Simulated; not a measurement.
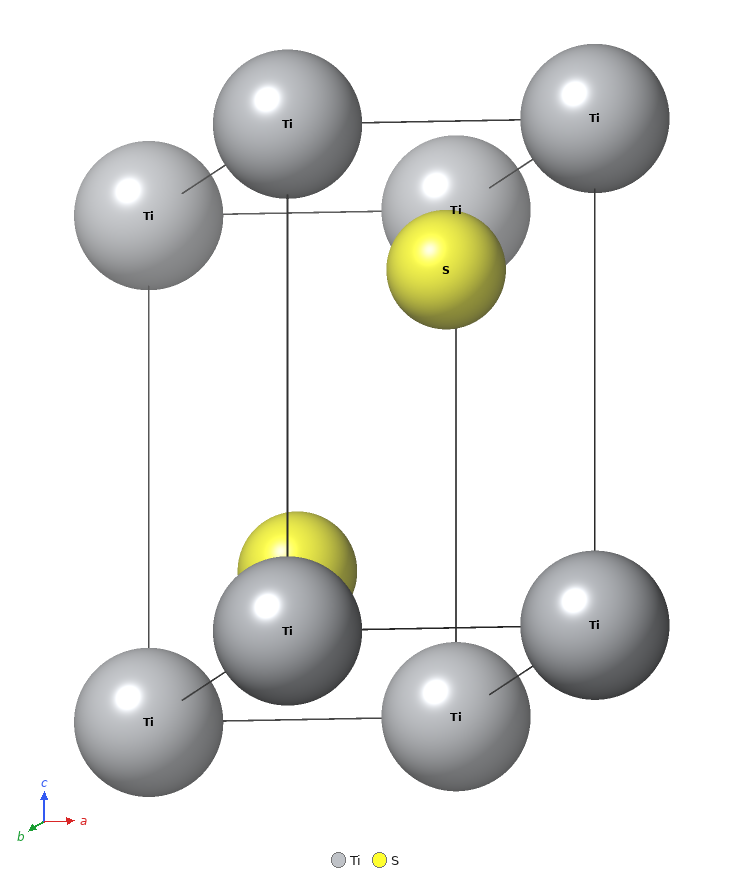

The image is a spheres-only drawing of a crystal, viewed from a general direction. One conventional unit cell is framed, with atoms on its boundary repeated.

The lattice constants are a = 3.425 Å, b = 3.425 Å, c = 5.979 Å, α = 90.00°, β = 90.00°, γ = 120.00°.

Formula?

Answer. TiS2. The cell holds 1 Ti, 2 S, counting shared atoms by their share.

What is the Hermann-Mauguin symbol of the space group?

Answer. P-3m1 (No. 164), with Ti on 1a and S on 2d.

Give the prototype.

Answer. Cadmium iodide (CdI₂, 1T) type.

The initial geometry was a structure listed in the Materials Project, with elements exchanged, so it need not be a known form of the compound. The structure drawn was relaxed with the program, DFT r2SCAN, scalar-relativistic, plane waves, PAW.

Run time: the r2SCAN cell relaxation behind this (3 atoms in its input) took 58 s of wall time on one thread of Intel Xeon at 2.7 GHz, with a peak memory of 0.6 GiB. The host was shared, and the program was a development build.
